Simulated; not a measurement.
## Geometry relaxation, with input and output: Al₉O (part 1 of 2)

- system: Al₉O (slab, 10 atoms in the cell)
- method: DFT PBE, scalar-relativistic, plane waves, PAW, PAW set soft_1, no spin polarisation

The structure derives from a Materials Project entry. The input holds or restrains some coordinates. Figures and captions count atoms from 1; the log counts them from 0 in places.

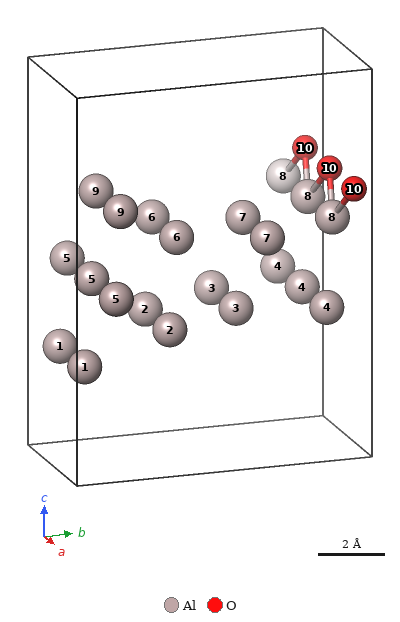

*The input geometry (ball-and-stick view of the 2 × 1 repeat of the cell, with the vacuum cut short, seen slightly off an axis; neighbours outside the cell are drawn fainter; atoms are numbered from 1 in the order of the input). An atom can appear more than once, as a periodic image.*

### Key numbers

- outcome: converged under the restraints of the input
- electrons treated: 33
- free energy: −5401.8606 eV
- work function, top face: 5.02 eV
- work function, bottom face: 4.24 eV
- Fermi energy: −1.102 eV
- gap on the k-point mesh: none (metallic)
- final volume: 561.71 Å³
- work function (upper face): 5.02 eV
- largest force (length of the vector) at the end, held atoms and coordinates included: 2.699 eV/Å
- hardware: 1 thread of Arm Neoverse N1, 98 GiB of memory available, shared host
- wall time: 2.2 min
- peak memory: 0.61 GiB

### Notes

The program warns: the exchange-correlation potential is rough where the density is thin. The cell holds an odd number of electrons but the run has no spin polarisation.

### The input
```yaml
crystal:
  lattice:
    - [2.8535431553, 0.0, 0.0]
    - [-1.4267715776, 9.701484238, 0.0]
    - [0.0, 0.0, 20.2903703519]
  atoms:
    - { symbol: Al, position: [0.5324432082, 0.0648864163, 0.1971378506] }
    - { symbol: Al, position: [0.6709612116, 0.3419224231, 0.2462112388] }
    - { symbol: Al, position: [0.2986648122, 0.5973296244, 0.2560259164] }
    - { symbol: Al, position: [0.9263684129, 0.8527368258, 0.265840594] }
    - { symbol: Al, position: [0.0639544186, 0.1277109169, 0.3154271774] }
    - { symbol: Al, position: [0.1995835202, 0.4042231294, 0.3707799915] }
    - { symbol: Al, position: [0.8288001075, 0.6596656514, 0.3785021758] }
    - { symbol: Al, position: [0.4526153831, 0.9110819252, 0.3874246337] }
    - { symbol: Al, position: [0.5924854486, 0.1814072004, 0.4332286794] }
    - { symbol: O, position: [1.0924854486, 0.9314072004, 0.4503638025] }
basis:
  ecutwfc: 420
kpoints:
  mp_grid: { grid: [9, 3, 1] }
hamiltonian:
  xc: pbe
  pseudopotentials: { kind: paw, paw: { folder: soft_1 } }
scf:
  occupations: { method: gaussian, width: 0.1 }
output:
  forces: true
  eigenvalues: true
  write_density: true
  write_potential: true
  elf: true
  volumetric_format: npy
relax:
  adjacent_minimum: "off"
  f_tol: 0.025
  max_steps: 16
  constraints: [{ sites: [0, 1, 2, 3, 4, 5, 6, 7, 8] }, { sites: [9], fix: xy }]
efield:
  axis: 3
  dipole_correction: true
  ramp_width: 0.04
```

Command:
```bash
dft run input.yaml --threads 1 --pin off --max-ram 3072MiB --backend cpu --events-out ev --progress --plain --runs-dir out
```

### Log
```
Engine: dft, aarch64-unknown-linux-gnu
Pseudopotentials: kind: paw
Pseudopotential: Al, paw, valence charge 3, recommended cutoff 420 eV (normal), [file]
Pseudopotential: O, paw, valence charge 6, recommended cutoff 420 eV (normal), [file]
Functional definition: PBE
  parameter kappa = 0.804
  parameter beta = 0.06672455060314922
  exchange = pbe_x(kappa = kappa, mu = beta*pi^2/3)
  correlation = pbe_c(beta = beta)
Crystal: 10 atoms, lattice volume = 561.711 Å³
Basis set: ecut = 420 eV, 10991 PW (Γ), exchange–correlation on 40×144×288 points (8 copies of the dense FFT grid, shifted against one another)
Bands: 27, of which v1, the nominal top of the filled ones, is band 17 counted from 1 (16 counted from 0)
Symmetry: 1 space group operations
Space group: P1 (ITA 1), of the structure as read, at distance tolerance 8.3e-5 Å
k-points: 14 of 27 (time reversal used)
Non-local potential: Al, projectors of the file, l = 0: 2, l = 1: 2, l = 2: 1
Non-local potential: O, projectors of the file, l = 0: 2, l = 1: 2, l = 2: 1
PAW form: soft (Blöchl's): semilocal exchange-correlation on the pseudo side does not see the compensation charge
PAW one-centre angular grid: Al, 110 points (default); XC on 64 Gauss nodes
PAW one-centre angular grid: O, 110 points (default); XC on 64 Gauss nodes
Initial density: superposition of atomic densities (neutral atoms: chi_scale 0, normalization atom)
Initial wavefunctions: pseudopotential atomic-orbital guess
Functional: x = pbe(κ = 0.804, μ = 0.2195149727645171), c = pbe(β = 0.06672455060314922)
SCF iter   1: F=—  HF=-5405.748087 eV  |F-HF|=—  |Δ(HF+E_count)|=         —  Δρ=4.08e-2  dr2=1.81e1  ethr=3.10e-3  p=-0.000 e·Å  D=-7.55e-9 V/Å  ΔV_dip=0.00 eV  dr2_dipole=1.08e0  V_vac-E_F(+/−)=6.38/6.38 eV  ⟨swp⟩=10.1  Hψ=2651  notcnv=0  defer=1
efield: sawtooth ramp at fractional position 0.8038 (placed from the atoms, in the widest stretch of the axis that holds none; the zero of the levels goes with the place), width 0.0400; the density the first Hamiltonian is built on has a dipole p = -0.000 e·Å; the dipole correction subtracts the counter field D = -7.55e-9 V/Å, which shifts the + side's vacuum level by +0.00 eV against the − side's; the planar-averaged density in the ramp window peaks in size at 2.2e-7 e/Å³
preconditioner: auto → LDOS  [metal: Δε(μ)=0.011 eV  Ē_g=6.908 eV  σ=0.100 eV  W_gap=0.06  n_scr=46 (ndim 8)  ℏωp=8.7 eV  f_vac=0.552  D(μ)=6.49/eV (n_scr^D=36)  β→1.0]
SCF iter   2: F=—  HF=-5402.189467 eV  |F-HF|=—  |Δ(HF+E_count)|=    3.56e0  Δρ=2.28e-2  dr2=2.49e0  ethr=3.10e-3  p=-0.086 e·Å  D=-2.78e-2 V/Å  ΔV_dip=0.56 eV  dr2_dipole=8.54e-2  V_vac-E_F(+/−)=5.00/4.44 eV  ⟨swp⟩=4.2  Hψ=1172  notcnv=0  defer=41
SCF iter   3: F=—  HF=-5401.916087 eV  |F-HF|=—  |Δ(HF+E_count)|=   2.73e-1  Δρ=6.48e-3  dr2=4.34e-1  ethr=3.10e-3  p=-0.080 e·Å  D=-2.59e-2 V/Å  ΔV_dip=0.53 eV  dr2_dipole=5.58e-2  V_vac-E_F(+/−)=4.88/4.36 eV  ⟨swp⟩=2.1  Hψ=836  notcnv=0  defer=38
SCF iter   4: F=—  HF=-5401.870819 eV  |F-HF|=—  |Δ(HF+E_count)|=   4.53e-2  Δρ=1.49e-3  dr2=7.16e-2  ethr=1.31e-3  p=-0.144 e·Å  D=-4.65e-2 V/Å  ΔV_dip=0.94 eV  dr2_dipole=1.18e-2  V_vac-E_F(+/−)=5.25/4.30 eV  ⟨swp⟩=2.2  Hψ=597  notcnv=0  defer=38
SCF iter   5: F=—  HF=-5401.860380 eV  |F-HF|=—  |Δ(HF+E_count)|=   1.04e-2  Δρ=4.45e-4  dr2=3.14e-3  ethr=2.17e-4  p=-0.120 e·Å  D=-3.86e-2 V/Å  ΔV_dip=0.78 eV  dr2_dipole=1.65e-4  V_vac-E_F(+/−)=5.06/4.28 eV  ⟨swp⟩=2.1  Hψ=603  notcnv=0  defer=38
SCF iter   6: F=—  HF=-5401.860157 eV  |F-HF|=—  |Δ(HF+E_count)|=   2.23e-4  Δρ=1.68e-4  dr2=4.51e-4  ethr=9.50e-6  p=-0.122 e·Å  D=-3.94e-2 V/Å  ΔV_dip=0.80 eV  dr2_dipole=1.08e-4  V_vac-E_F(+/−)=5.04/4.24 eV  ⟨swp⟩=2.2  Hψ=541  notcnv=0  defer=38
SCF iter   7: F=—  HF=-5401.860195 eV  |F-HF|=—  |Δ(HF+E_count)|=   3.87e-5  Δρ=3.40e-5  dr2=2.55e-5  ethr=1.37e-6  p=-0.121 e·Å  D=-3.89e-2 V/Å  ΔV_dip=0.79 eV  dr2_dipole=9.97e-7  V_vac-E_F(+/−)=5.03/4.24 eV  ⟨swp⟩=2.3  Hψ=523  notcnv=0  defer=38
SCF iter   8: F=-5401.860199 eV  HF=-5401.860199 eV  |F-HF|=5.02e-8  |Δ(HF+E_count)|=   3.74e-6  Δρ=1.05e-5  dr2=1.85e-6  ethr=4.73e-8  p=-0.121 e·Å  D=-3.89e-2 V/Å  ΔV_dip=0.79 eV  dr2_dipole=8.78e-9  V_vac-E_F(+/−)=5.03/4.24 eV  ⟨swp⟩=28.1  Hψ=4547  notcnv=0
SCF 1 converged in 8 iterations: F = -5401.860199 eV  dr2 = 1.85e-6
  greatest PAW one-centre occupation: 0.874 electrons in one spin orbital (limit 2), on the O atom at site 9 (counted from 0), in its partial waves of l = 0
relax step   1: F+E_penalty+E_count = -5401.86019903 eV  Δ(F+E_penalty+E_count) = +0.000e0 eV  max|allowed force component| = 1.239e-1 eV/Å  Δτ_max = 0.0000 Å  (8 SCF iters, dr2 threshold 1.56e-5 eV, accepted)
Initial density: handed on by an earlier stage of this run
Initial wavefunctions: those handed on with the density
iter 1 solved again at ethr=2.25e-7 eV; its pass at ethr=3.10e-3 eV (dr2=7.41e-5 eV) is discarded
SCF iter   1: F=—  HF=-5401.860463 eV  |F-HF|=—  |Δ(HF+E_count)|=         —  Δρ=1.17e-4  dr2=6.93e-5  ethr=2.25e-7  p=-0.121 e·Å  D=-3.89e-2 V/Å  ΔV_dip=0.79 eV  dr2_dipole=5.05e-9  V_vac-E_F(+/−)=5.03/4.24 eV  ⟨swp⟩=2.4  Hψ=1209  notcnv=0
efield: sawtooth ramp at fractional position 0.8038 (handed on by an earlier solve), width 0.0400; the density the first Hamiltonian is built on has a dipole p = -0.121 e·Å; the dipole correction subtracts the counter field D = -3.89e-2 V/Å, which shifts the + side's vacuum level by +0.79 eV against the − side's; the planar-averaged density in the ramp window peaks in size at 3.9e-7 e/Å³
preconditioner: auto → LDOS  [insulator: Δε(μ)=0.100 eV  Ē_g=6.094 eV  σ=0.100 eV  W_gap=0.51  n_scr=46 (ndim 8)  ℏωp=8.7 eV  f_vac=0.579  D(μ)=2.14/eV (n_scr^D=10)  ε∞_Penn≈3.0  β→1.0]
SCF iter   2: F=—  HF=-5401.860475 eV  |F-HF|=—  |Δ(HF+E_count)|=   1.21e-5  Δρ=7.97e-5  dr2=4.19e-5  ethr=2.10e-7  p=-0.120 e·Å  D=-3.85e-2 V/Å  ΔV_dip=0.78 eV  dr2_dipole=3.09e-6  V_vac-E_F(+/−)=5.02/4.24 eV  ⟨swp⟩=2.0  Hψ=568  notcnv=0
SCF iter   3: F=—  HF=-5401.860469 eV  |F-HF|=—  |Δ(HF+E_count)|=   5.66e-6  Δρ=1.06e-5  dr2=5.29e-6  ethr=1.27e-7  p=-0.121 e·Å  D=-3.88e-2 V/Å  ΔV_dip=0.79 eV  dr2_dipole=1.84e-6  V_vac-E_F(+/−)=5.03/4.24 eV  ⟨swp⟩=2.0  Hψ=565  notcnv=0
SCF iter   4: F=-5401.860469 eV  HF=-5401.860469 eV  |F-HF|=9.90e-8  |Δ(HF+E_count)|=   3.73e-7  Δρ=3.33e-6  dr2=4.86e-8  ethr=2.91e-9  p=-0.120 e·Å  D=-3.88e-2 V/Å  ΔV_dip=0.79 eV  dr2_dipole=1.15e-9  V_vac-E_F(+/−)=5.03/4.24 eV  ⟨swp⟩=15.1  Hψ=3095  notcnv=0
SCF 2 converged in 4 iterations: F = -5401.860469 eV  dr2 = 4.86e-8
relax step   2: F+E_penalty+E_count = -5401.86046913 eV  Δ(F+E_penalty+E_count) = -2.701e-4 eV  max|allowed force component| = 7.152e-2 eV/Å  Δτ_max = 0.0028 Å  (4 SCF iters, dr2 threshold 9.59e-7 eV, accepted)
SCF iter   1: F=—  HF=-5401.860596 eV  |F-HF|=—  |Δ(HF+E_count)|=         —  Δρ=1.59e-4  dr2=1.25e-4  ethr=3.89e-6  p=-0.120 e·Å  D=-3.88e-2 V/Å  ΔV_dip=0.79 eV  dr2_dipole=3.63e-8  V_vac-E_F(+/−)=5.03/4.24 eV  ⟨swp⟩=2.0  Hψ=815  notcnv=0
efield: sawtooth ramp at fractional position 0.8038 (handed on by an earlier solve), width 0.0400; the density the first Hamiltonian is built on has a dipole p = -0.120 e·Å; the dipole correction subtracts the counter field D = -3.88e-2 V/Å, which shifts the + side's vacuum level by +0.79 eV against the − side's; the planar-averaged density in the ramp window peaks in size at 3.9e-7 e/Å³
preconditioner: auto → LDOS  [insulator: Δε(μ)=0.100 eV  Ē_g=6.097 eV  σ=0.100 eV  W_gap=0.51  n_scr=46 (ndim 8)  ℏωp=8.7 eV  f_vac=0.579  D(μ)=2.14/eV (n_scr^D=10)  ε∞_Penn≈3.0  β→1.0]
SCF iter   2: F=—  HF=-5401.860570 eV  |F-HF|=—  |Δ(HF+E_count)|=   2.57e-5  Δρ=1.07e-4  dr2=7.53e-5  ethr=3.78e-7  p=-0.119 e·Å  D=-3.82e-2 V/Å  ΔV_dip=0.77 eV  dr2_dipole=5.67e-6  V_vac-E_F(+/−)=5.01/4.24 eV  ⟨swp⟩=2.0  Hψ=720  notcnv=0
SCF iter   3: F=—  HF=-5401.860603 eV  |F-HF|=—  |Δ(HF+E_count)|=   3.23e-5  Δρ=1.47e-5  dr2=9.60e-6  ethr=2.28e-7  p=-0.120 e·Å  D=-3.86e-2 V/Å  ΔV_dip=0.78 eV  dr2_dipole=3.42e-6  V_vac-E_F(+/−)=5.02/4.24 eV  ⟨swp⟩=2.0  Hψ=567  notcnv=0
SCF iter   4: F=-5401.860602 eV  HF=-5401.860602 eV  |F-HF|=1.06e-7  |Δ(HF+E_count)|=   8.32e-7  Δρ=4.43e-6  dr2=7.78e-8  ethr=3.03e-10  p=-0.120 e·Å  D=-3.85e-2 V/Å  ΔV_dip=0.78 eV  dr2_dipole=2.05e-9  V_vac-E_F(+/−)=5.02/4.24 eV  ⟨swp⟩=14.9  Hψ=3297  notcnv=0
SCF 3 converged in 4 iterations: F = -5401.860602 eV  dr2 = 7.78e-8
relax step   3: F+E_penalty+E_count = -5401.86060187 eV  Δ(F+E_penalty+E_count) = -1.327e-4 eV  max|allowed force component| = 5.864e-4 eV/Å  Δτ_max = 0.0037 Å  (4 SCF iters, accepted)
```

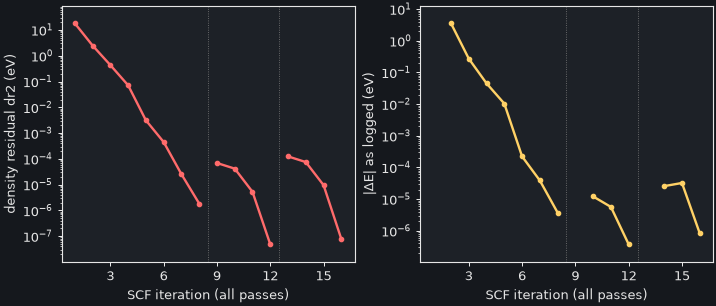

*Convergence of the self-consistent field: density residual dr2 and size of the energy change against the SCF iteration. The dotted lines part the SCF passes of the relaxation: geometry steps, rejected trials and re-solves on a re-selected basis.*

The passes take 8, 4 and 4 iterations.

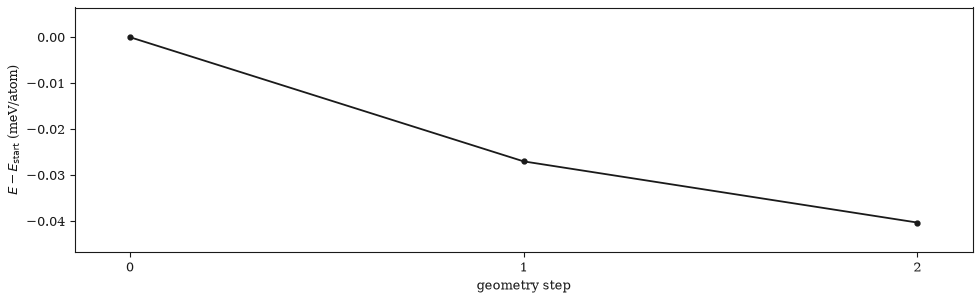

*Progress of the restrained relaxation, step by step (the first geometry is step 0 here and step 1 in the log).*

O10 moves most: 0.007 Å. Al stays in place. The lattice vectors keep their values. Among the contacts that change: Al8–O10 1.669 → 1.664 Å. Over 2 geometry steps the energy falls by next to nothing (0.0 meV per atom). Largest force component left free by the constraints: 0.12 eV/Å at the start, 0.00059 eV/Å at the end. (Atoms are counted from 1 in the order of the input.)
